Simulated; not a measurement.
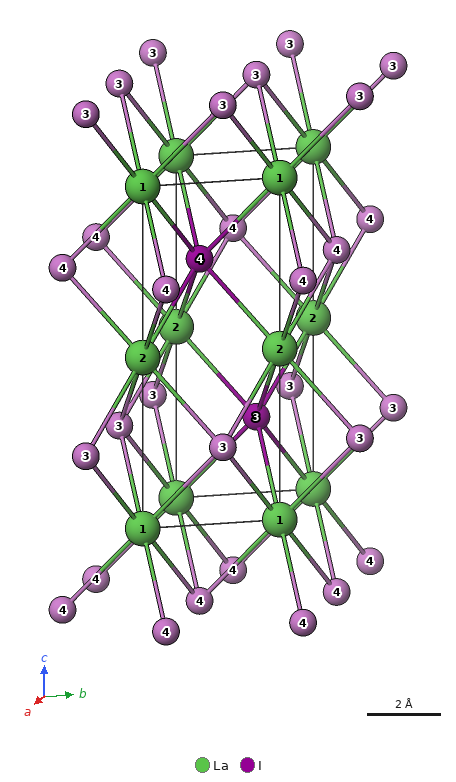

The structure (ball-and-stick view of the cell of the calculation, seen slightly off an axis; neighbours outside the cell are drawn fainter; atoms are numbered from 1 in the order of the input). Near neighbours in the crystal (not all of them lie inside the picture): La has 6 I at 3.32 Å; I has 6 La at 3.32 Å.

## Density-of-states calculation, with input and output: LaI

- system: LaI (P6₃/mmc, 4 atoms in the cell)
- method: DFT PBE+U by linear response, scalar-relativistic, plane waves, PAW, no spin polarisation

The structure derives from an entry of the Crystallography Open Database. It belongs to a series of runs on one base structure; here: U by linear-response. Figures and captions count atoms from 1; the log counts them from 0 in places.

### The program's output
```
Warning: output.stress: scf.convergence.dr2_threshold = 1e-7 eV (the SCF's general default) is looser than the 4e-10 eV advised for a printed stress (1e-10 eV for each atom of the cell: 4). What an SCF threshold leaves in a stress goes as its square root, and in the free energy as the threshold itself, and one threshold admits the most on a small cell: of the crystals measured, under no hybrid functional and no lock of the moments, on runs that ended without the residual-converged pass, on stresses that held no estimate of that error, the worst erred by over 100 MPa in a component at 1e-7 eV an atom and by under 5 at 1e-10. Set scf.convergence.dr2_threshold to 4e-10 eV or tighter. The threshold is an SCF's pass mark: one that does not reach it within its budget of iterations ends unconverged, or closes short of it on a stop that the run arms, and scf.convergence.dr2_threshold's page says what that costs each kind of run
Engine: dft, x86_64-unknown-linux-gnu
Pseudopotentials: kind: paw
Pseudopotential: La, paw, valence charge 11, recommended cutoff 420 eV (normal), La.paw
Pseudopotential: I, paw, valence charge 17, recommended cutoff 420 eV (normal), I.paw
Functional definition: PBE
  parameter kappa = 0.804
  parameter beta = 0.06672455060314922
  exchange = pbe_x(kappa = kappa, mu = beta*pi^2/3)
  correlation = pbe_c(beta = beta)
davidson cushion auto → on  (block headroom 6 < Hubbard manifold empty extent 14; pin scf.eigensolver.cushion to override)
LR-U cycle 1: input U_eff = [0.000, 0.000] eV
Crystal: 4 atoms, lattice volume = 129.852 Å³
Basis set: ecut = 420 eV, 2577 PW (Γ), exchange–correlation on 54×54×144 points (8 copies of the dense FFT grid, shifted against one another)
Bands: 34, of which v1, the nominal top of the filled ones, is band 28 counted from 1 (27 counted from 0)
Symmetry: 24 space group operations
Space group: P63/mmc (ITA 194), of the structure as read, at distance tolerance 5.1e-5 Å
k-points: 30 of 256
Non-local potential: La, projectors of the file, l = 0: 3, l = 1: 2, l = 2: 2, l = 3: 3
Non-local potential: I, projectors of the file, l = 0: 2, l = 1: 2, l = 2: 2, l = 3: 2
PAW form: soft (Blöchl's): semilocal exchange-correlation on the pseudo side does not see the compensation charge
PAW one-centre angular grid: La, 590 points (default); XC on 64 Gauss nodes
PAW one-centre angular grid: I, 590 points (default); XC on 64 Gauss nodes
Initial density: superposition of atomic densities (chi_scale 0.1, normalization cell, long waves of neutral atoms under a Hubbard term (reshape's long-wave potential 0.00 eV rms, cloud 3.46 Å wide))
Initial wavefunctions: pseudopotential atomic-orbital guess
Functional: x = pbe(κ = 0.804, μ = 0.2195149727645171), c = pbe(β = 0.06672455060314922)
SCF iter   1: F=—  HF=-27539.674919 eV  |F-HF|=—  |Δ(HF+E_count)|=         —  Δρ=1.32e-1  dr2=6.31e1  ethr=1.00e-1  ⟨swp⟩=3.0  Hψ=2911  notcnv=0
preconditioner: auto → Kerker (q_TF=auto, 2.371 Å⁻¹)  [metal: Δε(μ)=0.009 eV  Ē_g=8.829 eV  σ=0.050 eV  W_gap=0.10  n_scr=36 (ndim 8)  ℏωp=18.4 eV  f_vac=0.000  D(μ)=18.39/eV (n_scr^D=308)]
SCF iter   2: F=—  HF=-27532.500371 eV  |F-HF|=—  |Δ(HF+E_count)|=    7.17e0  Δρ=5.40e-2  dr2=6.26e0  ethr=1.00e-1  ⟨swp⟩=6.7  Hψ=3135  notcnv=0
SCF iter   3: F=—  HF=-27531.350468 eV  |F-HF|=—  |Δ(HF+E_count)|=    1.15e0  Δρ=3.40e-2  dr2=3.02e0  ethr=1.12e-2  ⟨swp⟩=5.3  Hψ=2660  notcnv=0  defer=4
SCF iter   4: F=—  HF=-27530.408999 eV  |F-HF|=—  |Δ(HF+E_count)|=   9.41e-1  Δρ=9.18e-3  dr2=4.63e-1  ethr=5.40e-3  ⟨swp⟩=6.2  Hψ=3162  notcnv=0  defer=63
SCF iter   5: F=—  HF=-27530.330062 eV  |F-HF|=—  |Δ(HF+E_count)|=   7.89e-2  Δρ=6.15e-3  dr2=1.34e-1  ethr=8.27e-4  ⟨swp⟩=6.2  Hψ=2882  notcnv=0  defer=15
SCF iter   6: F=—  HF=-27530.297001 eV  |F-HF|=—  |Δ(HF+E_count)|=   3.31e-2  Δρ=3.05e-3  dr2=2.10e-2  ethr=2.39e-4  ⟨swp⟩=6.2  Hψ=3032  notcnv=0  defer=23
iter 7 solved again at ethr=6.92e-7 eV; its pass at ethr=3.74e-5 eV (dr2=3.87e-4 eV) is discarded
SCF iter   7: F=—  HF=-27530.291927 eV  |F-HF|=—  |Δ(HF+E_count)|=   5.07e-3  Δρ=6.44e-4  dr2=3.79e-4  ethr=6.92e-7  ⟨swp⟩=4.2  Hψ=6312  notcnv=0  defer=5
SCF iter   8: F=—  HF=-27530.291855 eV  |F-HF|=—  |Δ(HF+E_count)|=   7.14e-5  Δρ=1.01e-4  dr2=1.58e-5  ethr=6.76e-7  ⟨swp⟩=4.1  Hψ=2348  notcnv=0  defer=2
SCF iter   9: F=—  HF=-27530.291866 eV  |F-HF|=—  |Δ(HF+E_count)|=   1.03e-5  Δρ=3.23e-5  dr2=2.32e-6  ethr=2.82e-8  ⟨swp⟩=5.5  Hψ=3241  notcnv=0
SCF iter  10: F=—  HF=-27530.291866 eV  |F-HF|=—  |Δ(HF+E_count)|=   7.16e-8  Δρ=7.78e-6  dr2=9.86e-8  ethr=4.14e-9  ⟨swp⟩=4.3  Hψ=2453  notcnv=0
SCF iter  11: F=—  HF=-27530.291866 eV  |F-HF|=—  |Δ(HF+E_count)|=   8.03e-8  Δρ=2.85e-6  dr2=1.38e-8  ethr=1.76e-10  ⟨swp⟩=5.5  Hψ=3448  notcnv=0
SCF iter  12: F=—  HF=-27530.291866 eV  |F-HF|=—  |Δ(HF+E_count)|=   1.49e-9  Δρ=8.54e-7  dr2=1.15e-9  ethr=2.46e-11  ⟨swp⟩=4.4  Hψ=2510  notcnv=0
SCF iter  13: F=—  HF=-27530.291866 eV  |F-HF|=—  |Δ(HF+E_count)|=  1.86e-10  Δρ=2.85e-7  dr2=2.48e-10  ethr=2.06e-12  ⟨swp⟩=4.7  Hψ=2713  notcnv=0
SCF iter  14: F=—  HF=-27530.291866 eV  |F-HF|=—  |Δ(HF+E_count)|=  5.09e-11  Δρ=1.21e-7  dr2=2.96e-11  ethr=1.00e-12  ⟨swp⟩=3.1  Hψ=2120  notcnv=0
SCF iter  15: F=-27530.291866 eV  HF=-27530.291866 eV  |F-HF|=7.28e-12  |Δ(HF+E_count)|=    0.00e0  Δρ=2.68e-8  dr2=1.62e-12  ethr=1.00e-12  ⟨swp⟩=2.0  Hψ=2074  notcnv=0
SCF 1 converged in 15 iterations: F = -27530.291866 eV  dr2 = 1.62e-12
  greatest PAW one-centre occupation: 0.999 electrons in one spin orbital (limit 2), on the I atom at site 3 (counted from 0), in its partial waves of l = 2
LR-U reference ψ shed before the perturbed-orbit SCFs — 0.04 GiB of wavefunction and exchange-operator storage released
NSCF: frozen V_eff on 30 k-points
NSCF: frozen V_eff on 156 k-points
DFPT response loops at q = (0, -0.5, 0) (fractional): preconditioner auto → Kerker (q_TF=auto, 2.371 Å⁻¹) (partly filled bands, converged f_vac=0.000); β = 1.00, the filter's whole step (`scf.mixing.beta` (0.50) is not read by the response loops under this deck's `scf.mixing.preconditioner`; to damp them name `kerker` or `kerker_dos`, under which they read `scf.mixing.beta`, and type it under 1.00, their step now; both keys bind the ground state too); Broyden in place of MSR1
NSCF: frozen V_eff on 156 k-points
DFPT response loops at q = (0, -0.5, -0.5) (fractional): mixed as the last ones told, above
NSCF: frozen V_eff on 35 k-points
DFPT response loops at q = (0, 0, 0) (fractional): mixed as the last ones told, above
NSCF: frozen V_eff on 70 k-points
DFPT response loops at q = (0, 0, -0.5) (fractional): mixed as the last ones told, above
LR-U cycle 1: largest |computed − input| of the U and V asked for = 2.5702 eV
LR-U result after 1 cycle(s), on the 2×2×2 q mesh at shift [0, 0, 0]:
  orbit [0, 1]: n₀ = 0.2886, χ₀ = -0.2036 eV⁻¹, χ = -0.1336 eV⁻¹, U = 2.570 eV (written back: yes)
  q = [0.0000, 0.0000, 0.0000], weight 0.1250: sites [0] shifted on 35 pairs of k-points with 34 bands, 6 passes, the loops' stops and last bands leave some 4.0e-5 eV⁻¹ in χ
  q = [0.0000, 0.0000, -0.5000], weight 0.1250: sites [0] shifted on 35 pairs of k-points with 34 bands, 6 passes, the loops' stops and last bands leave some 5.2e-5 eV⁻¹ in χ
  q = [0.0000, -0.5000, 0.0000], weight 0.3750: sites [0] shifted on 78 pairs of k-points with 34 bands, 4 passes, the loops' stops and last bands leave some 7.6e-5 eV⁻¹ in χ
  q = [0.0000, -0.5000, -0.5000], weight 0.3750: sites [0] shifted on 78 pairs of k-points with 34 bands, 4 passes, the loops' stops and last bands leave some 7.3e-5 eV⁻¹ in χ
SCF iter   1: F=—  HF=-27537.768467 eV  |F-HF|=—  |Δ(HF+E_count)|=         —  Δρ=7.89e-2  dr2=3.11e1  ethr=3.10e-3  ⟨swp⟩=6.2  Hψ=4009  notcnv=0
preconditioner: auto → Resta (q_TF=auto, 2.371 Å⁻¹)  ε∞=11.8  [insulator: Δε(μ)=0.111 eV  Ē_g=4.441 eV  σ=0.050 eV  W_gap=0.54  n_scr=36 (ndim 8)  ℏωp=14.6 eV  f_vac=0.000  D(μ)=3.35/eV (n_scr^D=24)  ε∞_Penn≈11.8]
SCF iter   2: F=—  HF=-27531.248170 eV  |F-HF|=—  |Δ(HF+E_count)|=    6.52e0  Δρ=3.12e-2  dr2=4.75e0  ethr=3.10e-3  ⟨swp⟩=8.8  Hψ=4209  notcnv=0  defer=39
preconditioner: auto → Kerker (q_TF=auto, 2.371 Å⁻¹)  [metal: Δε(μ)=0.008 eV  Ē_g=11.210 eV  σ=0.050 eV  W_gap=0.09  n_scr=36 (ndim 8)  ℏωp=18.4 eV  f_vac=0.000  D(μ)=2.72/eV (n_scr^D=10)]
SCF iter   3: F=—  HF=-27529.925799 eV  |F-HF|=—  |Δ(HF+E_count)|=    1.32e0  Δρ=1.12e-2  dr2=6.93e-1  ethr=3.10e-3  ⟨swp⟩=5.9  Hψ=2126  notcnv=0  defer=61
SCF iter   4: F=—  HF=-27529.739264 eV  |F-HF|=—  |Δ(HF+E_count)|=   1.87e-1  Δρ=4.53e-3  dr2=6.48e-2  ethr=1.24e-3  ⟨swp⟩=6.2  Hψ=1995  notcnv=0  defer=55
SCF iter   5: F=—  HF=-27529.725754 eV  |F-HF|=—  |Δ(HF+E_count)|=   1.35e-2  Δρ=7.38e-4  dr2=9.04e-4  ethr=1.16e-4  ⟨swp⟩=5.9  Hψ=1978  notcnv=0  defer=52
SCF iter   6: F=—  HF=-27529.726640 eV  |F-HF|=—  |Δ(HF+E_count)|=   8.86e-4  Δρ=2.43e-4  dr2=9.21e-5  ethr=1.61e-6  ⟨swp⟩=2.7  Hψ=1590  notcnv=0  defer=50
SCF iter   7: F=—  HF=-27529.726697 eV  |F-HF|=—  |Δ(HF+E_count)|=   5.69e-5  Δρ=7.60e-5  dr2=1.04e-5  ethr=1.64e-7  ⟨swp⟩=2.3  Hψ=1392  notcnv=0  defer=50
SCF iter   8: F=—  HF=-27529.726703 eV  |F-HF|=—  |Δ(HF+E_count)|=   5.98e-6  Δρ=1.55e-5  dr2=4.90e-7  ethr=1.85e-8  ⟨swp⟩=3.1  Hψ=1936  notcnv=0  defer=50
SCF iter   9: F=—  HF=-27529.726703 eV  |F-HF|=—  |Δ(HF+E_count)|=   6.58e-8  Δρ=6.32e-6  dr2=1.22e-7  ethr=1.79e-10  ⟨swp⟩=34.7  Hψ=11979  notcnv=0
SCF iter  10: F=-27529.726703 eV  HF=-27529.726703 eV  |F-HF|=1.93e-9  |Δ(HF+E_count)|=   2.24e-8  Δρ=1.68e-6  dr2=6.84e-9  ethr=1.79e-10  ⟨swp⟩=13.7  Hψ=7520  notcnv=0
SCF 2 converged in 10 iterations: F = -27529.726703 eV  dr2 = 6.84e-9
SCF converged after 10 iterations
Free energy (F): -27529.726703 eV
Harris-Foulkes:  -27529.726703 eV  (|F-HF|=1.93e-9)
Internal energy: -27529.723032 eV  (E = F + TS)
E sigma→0 (E₀):  -27529.724867 eV
Entropy (-TS):   -0.003671 eV (-0.918 meV/atom)
Fermi energy:    12.385905 eV
--- Per-component energies (eV) ---
  E_band       = -713.425583
  E_kinetic    = 767.938996
  E_local      = -4235.935350  (includes V_loc(G=0)·N_el)
  E_nonlocal   = 5.543892
  E_hartree    = 2132.125305
  E_xc         = -537.726376
  E_vxc        = -556.509795  (∫ρ·V_xc dr)
  E_hubbard    = 0.436712  (on-site DFT+U / exact-exchange correction)
  E_vhub       = 0.429880  (the Hubbard potential's part of the band-sum identity)
  E_paw        = -20463.769694  (= ΣΔE_a)
  E_vpaw       = -959.145022  (= ΣTr[D̂ρ^β])
  E_aug_tail   = -0.000053  (compensation charges beyond the density's cutoff)
  E_ewald      = -5198.336463
  E_smearing   = -0.003671  (= −TS)
  E_closure    = 0.000000  (closes the sum)
  Σ components = -27529.726703   (vs F -27529.726703, Δ=0.00e0)
--- Forces (eV/Å), atoms counted from 1 ---
  atom   1  La     0.00000000     0.00000000     0.00000000
  atom   2  La     0.00000000    -0.00000000     0.00000000
  atom   3  I      0.00000000    -0.00000000    -0.00000000
  atom   4  I      0.00000000     0.00000000     0.00000000
  max |Σ_I F_I| component: 6.94e-18 eV/Å
--- Stress (GPa, compression-positive) ---
        1.952748       0.000000      -0.000000
        0.000000       1.952748      -0.000000
       -0.000000      -0.000000       2.732362
  P = ⅓ Tr σ = 2.2126 GPa (22.126 kbar)
--- Band table (eV; the first three rows and the last of 30) ---
  k-point 0: bands = ["-34.7105", "-34.7101", "-34.7061", "-34.7061", "-34.7057", "-34.7057", "-34.6737", "-34.6737", "-34.6735", "-34.6735", "-21.2987", "-21.2935", "-5.7309", "-5.1946", "-4.5794", "-4.5794", "-4.5693", "-4.5693", "-2.9038", "-1.9658", "6.0022", "7.6603", "8.7539", "8.7539", "9.2680", "9.2680", "10.2748", "12.1596", "12.9678", "12.9678", "13.4903", "13.4903", "13.6739", "13.7855"]
  k-point 1: bands = ["-34.7104", "-34.7102", "-34.7060", "-34.7060", "-34.7058", "-34.7058", "-34.6736", "-34.6736", "-34.6735", "-34.6735", "-21.2979", "-21.2942", "-5.6674", "-5.2939", "-4.5780", "-4.5780", "-4.5708", "-4.5708", "-2.7507", "-2.0939", "6.1987", "7.3359", "8.8184", "8.8184", "9.1792", "9.1792", "10.5804", "11.8372", "13.1174", "13.1174", "13.4989", "13.4989", "13.9339", "13.9348"]
  k-point 2: bands = ["-34.7103", "-34.7103", "-34.7059", "-34.7059", "-34.7059", "-34.7059", "-34.6736", "-34.6736", "-34.6736", "-34.6736", "-21.2960", "-21.2960", "-5.4974", "-5.4974", "-4.5744", "-4.5744", "-4.5744", "-4.5744", "-2.4109", "-2.4109", "6.7137", "6.7137", "8.9871", "8.9871", "8.9871", "8.9871", "11.2032", "11.2032", "13.3976", "13.3976", "13.3976", "13.3976", "14.0926", "14.0926"]
  k-point 29: bands = ["-34.7094", "-34.7094", "-34.7066", "-34.7066", "-34.7063", "-34.7063", "-34.6728", "-34.6728", "-34.6722", "-34.6722", "-21.2105", "-21.2105", "-5.2576", "-5.2576", "-5.0738", "-5.0738", "-5.0134", "-5.0134", "-2.0092", "-2.0092", "6.3631", "6.3631", "6.9085", "6.9085", "7.4523", "7.4523", "12.1330", "12.1330", "13.3243", "13.3243", "13.6315", "13.6315", "14.2615", "14.2615"]
Occupation matrices written to [file]
--- Löwdin populations: 4 sites ---
  site symbol       q [e]
     0     La     11.1467
     1     La     11.1467
     2      I     16.7696
     3      I     16.7696
  spilling = 0.002992 (of n_electrons = 56.000000)
--- Occupation matrices: 2 shells (run DFT+U table (atomic); ε = 1.41e-4) ---
  La0 f_4F: site group D3d (-3m)
  La0 f_4F -      Tr n = 0.0863  λ = 0.006 0.007 0.007 0.008 0.014 0.021 0.021  [x(x2-3y2) 1.00 A1u(1.00) | 2× z(x2-y2) 0.29 Eu(1.00) | z3 0.68 A2u(1.00) | y(3x2-y2) 0.68 A2u(1.00) | 2× xz2 0.29 Eu(1.00)]
  La1 f_4F: site group D3d (-3m)
  La1 f_4F -      Tr n = 0.0863  λ = 0.006 0.007 0.007 0.008 0.014 0.021 0.021  [x(x2-3y2) 1.00 A1u(1.00) | 2× z(x2-y2) 0.29 Eu(1.00) | z3 0.68 A2u(1.00) | y(3x2-y2) 0.68 A2u(1.00) | 2× xz2 0.29 Eu(1.00)]
  Tr n, λ and their labels are of the run-group-symmetrised matrices; stabiliser: 48 of 48 elements of G0×{1,Θ} (closed), max defect 6.3e-17 at τ = 3.0e-5
```

### File populations.tsv
```
# site	symbol	l	j	q
# orbitals = lowdin
# n_electrons = 56.000000
# spilling = 0.002992
0	La	0_5S	-	1.957836
0	La	0_6S	-	0.465153
0	La	1_5P	-	5.965519
0	La	2_5D	-	2.663234
0	La	3_4F	-	0.094917
1	La	0_5S	-	1.957836
1	La	0_6S	-	0.465153
1	La	1_5P	-	5.965519
1	La	2_5D	-	2.663234
1	La	3_4F	-	0.094917
2	I	0_5S	-	1.794051
2	I	1_5P	-	4.977542
2	I	2_4D	-	9.997978
3	I	0_5S	-	1.794051
3	I	1_5P	-	4.977542
3	I	2_4D	-	9.997978
```

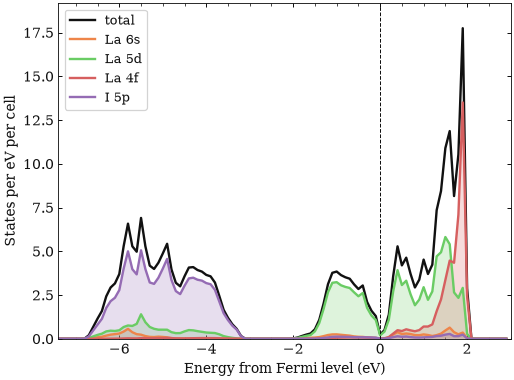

Density of states (projected on Löwdin-orthogonalised atomic shells), with energies from the Fermi level. There are states at the Fermi level: a metal at this level of theory.

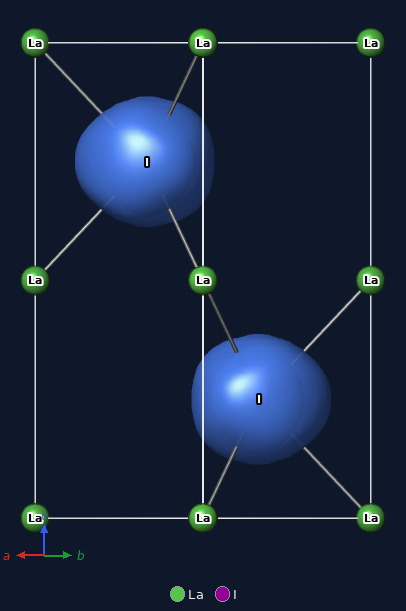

Isosurface of the ELF at 0.65 (blue), seen along [110]. Only the valence region is drawn (cores and ρ < 0.01 e/Å³ removed). Sticks mark near contacts. The outline is the cell set on symmetry axes. Along the contacts the grid gives the following. La–I (3.32 Å): the ELF peaks at about 0.70 in the valence shell of I, 1.2 Å from its nucleus, and drops to about 0.10 between the two atoms (no shared pair; the contact is polar). In a PAW calculation such maps are meaningful between the atoms, not at the nuclei.

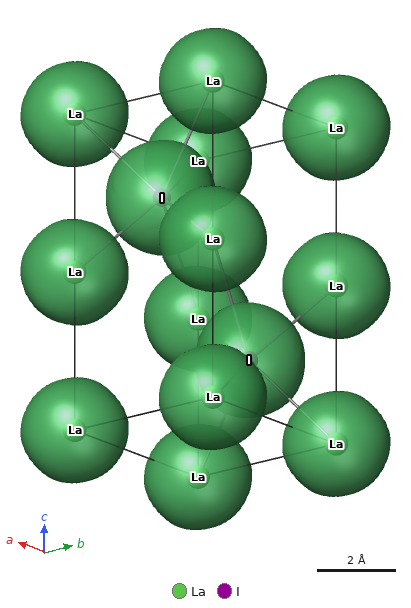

Isosurface of the valence charge density (pseudo) at 0.2 e/Å³ (green), seen at an oblique angle. Sticks mark near contacts. The outline is the cell set on symmetry axes. At this value the density breaks into separate islands; it holds about 85 % of the electrons treated as valence (semicore included). It is pinched off along the La–I (3.32 Å) contacts. On the grid the lowest density along these lines, outside the cores, is 0.15 e/Å³ (La–I, 3.32 Å).

This output came from the following input.

### The input
```yaml
crystal:
  lattice:
    - [3.93830174, 0.0, 0.0]
    - [-1.96915087, 3.4106693546, 0.0]
    - [0.0, 0.0, 9.6671702668]
  atoms:
    - { symbol: La, position: [0.0, 0.0, 0.0] }
    - { symbol: La, position: [0.0, 0.0, 0.5] }
    - { symbol: I, position: [0.3333333333, 0.6666666667, 0.25] }
    - { symbol: I, position: [0.6666666667, 0.3333333333, 0.75] }
basis:
  ecutwfc: 420
  ecutrho_ratio: 4
kpoints:
  mp_grid: { grid: [8, 8, 4] }
hamiltonian:
  xc: pbe
  hubbard:
    sites: [{ species: La, l: f, u_eff: linear-response }]
    lr: { qmesh: [2, 2, 2] }
    projectors: atomic
scf:
  occupations: { method: gaussian, width: 0.05 }
output:
  forces: true
  stress: true
  eigenvalues: true
  populations: true
  hubbard: { sites: [{ species: La, l: f }] }
  dos: { projected: true, de: 0.02 }
  write_density: true
  write_potential: true
  elf: true
  volumetric_format: npy
```

Launch command:
```bash
dft run input.yaml --threads 4 --pin off --max-ram 6144MiB --backend cpu --events-out ev --progress --plain --runs-dir out
```

### Summary

```csv
quantity,value
outcome,converged
space group (tolerance 0.01 Å),P6₃/mmc (194)
electrons treated,56
free energy,−27529.7267 eV
Fermi energy,12.386 eV
gap on the k-point mesh,none (metallic)
pressure,2.21 GPa
largest force (length of the vector),under 0.001 eV/Å
hardware,"4 threads of AMD EPYC (Zen 4), 16 GiB of memory available, shared host"
wall time,33 s (CPU time 2.1 min)
peak memory,1.3 GiB
```

### Remarks

The program warns: the SCF threshold is looser than advised for the printed stress.
